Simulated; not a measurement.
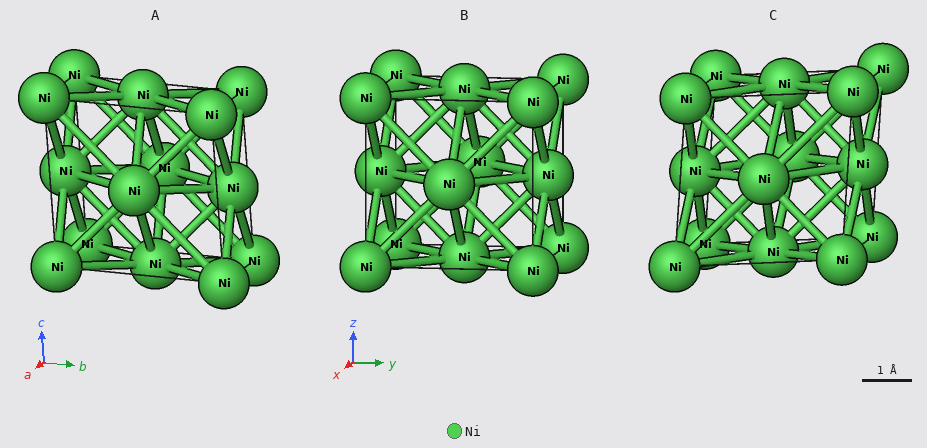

A scan of solid Ni (Fm-3m) along one coordinate. x, y and z are the Cartesian axes of the input. The picture is a ball-and-stick view of the conventional cell (4 times the calculation's cell), seen slightly off an axis. Lengths and directions refer to the drawn axes.

Computed with DFT PBE, scalar-relativistic, plane waves, PAW. Set-up: plane-wave cutoff 420 eV; k-point mesh 22 × 22 × 22; occupations gaussian; smearing width 0.15 eV; collinear spin. Energies (free energies at the smearing named) are counted from the cell as listed in its source, which wasn't relaxed.

What is being scanned?

The cell is strained in shear in the yz plane, with the atoms kept at their fractional coordinates. In the frames the strain is −0.15 (A), 0.00 (B), 0.1312 (C). Their energies are 99.2 meV/atom, 0.0 meV/atom, 75.3 meV/atom.

Timing: 9 of the runs behind this (PBE single point) took 11 to 57 s of wall time each (median 52 s), on one thread of Arm Neoverse V2. The hosts were shared, so the times are rough. The program was a development build.
